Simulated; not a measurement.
System: Cu₃N, space group Pm-3m (No. 221).

Structure:
```cif
data_structure
_symmetry_space_group_name_H-M 'P 1'
_symmetry_Int_Tables_number 1
_cell_length_a 3.7876
_cell_length_b 3.7876
_cell_length_c 3.7876
_cell_angle_alpha 90.000
_cell_angle_beta 90.000
_cell_angle_gamma 90.000
_cell_volume 54.34
loop_
_atom_site_label
_atom_site_type_symbol
_atom_site_fract_x
_atom_site_fract_y
_atom_site_fract_z
_atom_site_occupancy
Cu1 Cu 0.50000 0.00000 0.00000 1
Cu2 Cu 0.00000 0.50000 0.00000 1
Cu3 Cu 0.00000 0.00000 0.50000 1
N1 N 0.00000 0.00000 0.00000 1
```

Calculation: plane-wave density functional theory, PAW datasets, Gaussian smearing 0.05 eV: harmonic lattice thermodynamics at fixed volume from displacements in the supercell given; kB is Boltzmann's constant. Level: r2SCAN, no spin polarisation.

- PAW set: soft_2
- wave cutoff: 500 eV
- k mesh of unit cell: 8×8×8
- supercell: (2, 2, 2)

Describe the result: the phonon free energy, phonon entropy and phonon heat capacity against temperature. The temperature takes the values 100, 200, 300, 400, 500, 600, 700, 800, 900, 1000 K.

The phonon free energy falls from 45 meV/atom at temperature 100 K to −337 meV/atom at 1000 K. The phonon entropy rises from 1.323 kB/atom at temperature 100 K to 6.966 kB/atom at 1000 K. The phonon heat capacity rises from 1.626 kB/atom at temperature 100 K to 2.940 kB/atom at 1000 K. The zero point phonon energy is 49 meV/atom.

```
temperature (K)  phonon free energy (meV/atom)  phonon entropy (kB/atom)  phonon heat capacity (kB/atom)
            100                             45                     1.323                           1.626
            200                             27                     2.653                           2.205
            300                              0                     3.612                           2.514
            400                            -34                     4.361                           2.686
            500                            -75                     4.972                           2.784
            600                           -120                     5.485                           2.844
            700                           -169                     5.927                           2.882
            800                           -222                     6.313                           2.908
            900                           -278                     6.657                           2.927
           1000                           -337                     6.966                           2.940
```

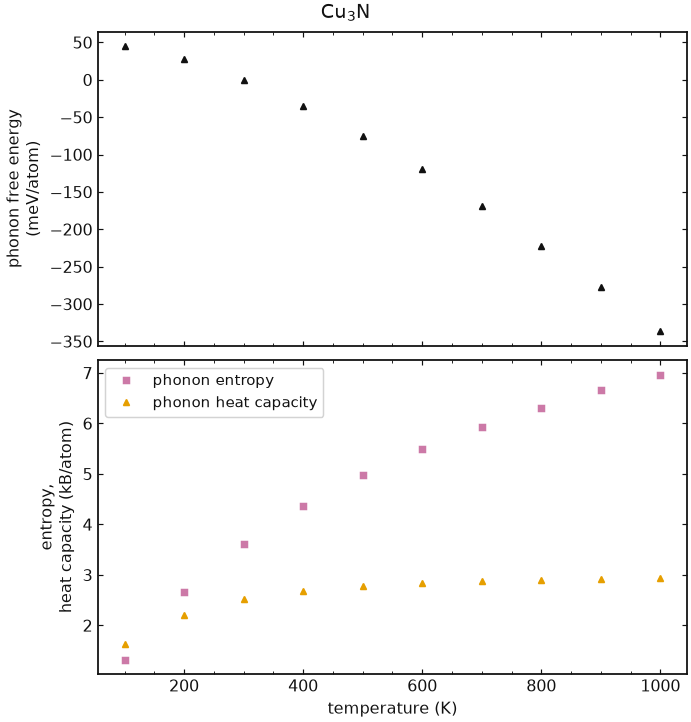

Cost: the r2SCAN phonon run behind this took 28 min of wall time on 4 threads of Intel Xeon at 2.5 GHz (Skylake/Cascade Lake), with a peak memory of 6.5 GiB. Command: `dft run input.yaml --threads 4 --pin off --max-ram 7168MiB --backend cpu --events-out ev --progress --plain --runs-dir out`. The host was shared with other jobs. The program was a development build.
